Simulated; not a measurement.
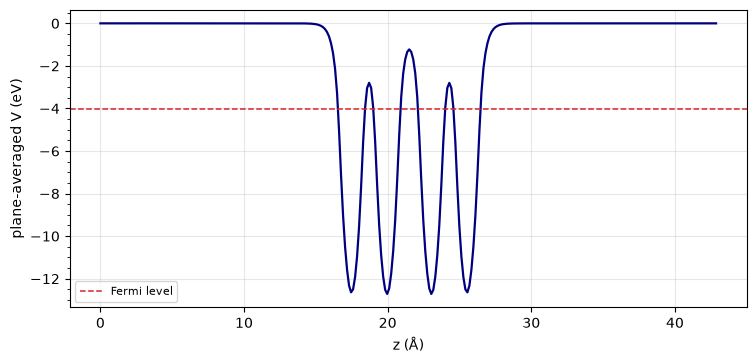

Figure 1: GeSe (slab). Plane average of the electrostatic potential energy of an electron across the slab.

All numbers below come from DFT PBE+D3(BJ), scalar-relativistic, plane waves, PAW.

In a PAW calculation such maps are meaningful between the atoms, not at the nuclei.

Input

```
crystal:
  lattice:
    - [3.9627012222, 0.0, 0.0]
    - [0.0, 4.2337019792, 0.0]
    - [0.0, 0.0, 43.0027678874]
  atoms:
    - { symbol: Ge, position: [0.75, 0.5989682014, 0.4032179354] }
    - { symbol: Se, position: [0.25, 0.0174006836, 0.4011530611] }
    - { symbol: Se, position: [0.75, 0.5174006836, 0.4616303768] }
    - { symbol: Ge, position: [0.25, 0.0989682014, 0.4595655025] }
    - { symbol: Ge, position: [0.25, 0.5989682014, 0.5404344975] }
    - { symbol: Se, position: [0.75, 0.0174006836, 0.5383696232] }
    - { symbol: Se, position: [0.25, 0.5174006836, 0.5988469389] }
    - { symbol: Ge, position: [0.75, 0.0989682014, 0.5967820646] }
  periodic: [true, true, false]
basis:
  ecutwfc: 420
kpoints:
  mp_grid: { grid: [8, 6, 1] }
  band_path:
    path:
      - [0, 0, 0]
      - [0.5, 0, 0]
      - [0.5, 0.5, 0]
      - [0, 0.5, 0]
      - [0, 0, 0]
      - [0.5, 0.5, 0]
    npoints: 8
hamiltonian:
  xc: pbe
  dispersion: d3bj
scf:
  occupations: { method: gaussian, width: 0.02 }
output:
  forces: true
  stress: true
  eigenvalues: true
  write_density: true
  write_potential: true
  elf: true
  volumetric_format: npy
relax:
  adjacent_minimum: "off"
  f_tol: 0.01
  max_steps: 50
  constraints: [{ sites: [0, 4], fix: xy }]
```

Run with:

```sh
dft run input.yaml --threads 4 --pin off --max-ram 10240MiB --backend cpu --events-out ev --progress --plain --runs-dir out
```

The fields are those of the run's last geometry, not of the input's.

Question: How far above the Fermi level of the calculation is the vacuum level?

Answer: 4.0 eV. The slab has a gap, so the Fermi level lies inside it and this isn't a work function in the metallic sense.

Question: How thick is the slab, and how wide the vacuum?

Answer: The outermost nuclei are 8.1 Å apart, in 4 atomic planes; the empty part of the cell is 34.9 Å wide.

Time and hardware: the PBE+D3(BJ) relaxation behind this (8 atoms in its input) took 89 s of wall time on 4 threads of Intel Xeon 6975P-C (Granite Rapids), with a peak memory of 2.5 GiB. The host was shared with other jobs. The program was a development build.
